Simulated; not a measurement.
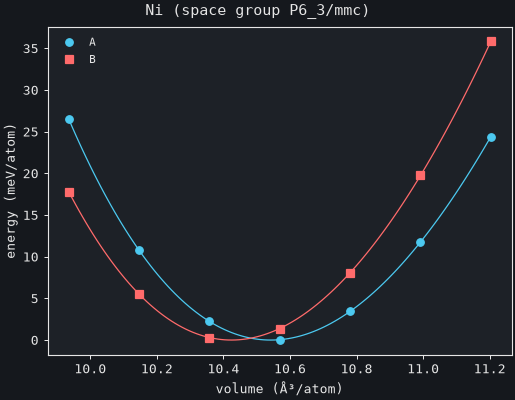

The picture above shows the energy against volume, with one curve for each functional, for Ni (space group P6_3/mmc). The labels are replaced by letters. In alphabetical order the cases are: PBEsol; r2SCAN.

Method: plane-wave DFT, collinear spins; energies at scaled volumes of the given cell, shape and fractions fixed, counted from the fit's minimum, third-order Birch-Murnaghan fit. All runs: collinear spin.

- k mesh: 12×12×7
- occupations: Fermi–Dirac
- smearing width: 0.05 eV
- potentials: built-in PAW

Which letter stands for which functional?

A: r2SCAN; B: PBEsol.

Note: state may lie high (r2SCAN); the atomic fractions, and in a volume scan the shape, are frozen while scaling, which makes layered, chain and framework solids too stiff.

Cost: 16 timed runs behind this (inputs of 2 atoms) took 3.8 s to 1.7 min of wall time each (median 14 s), on 2 threads of Arm Neoverse V1. The hosts were shared, so the times are rough. The program was a development build.
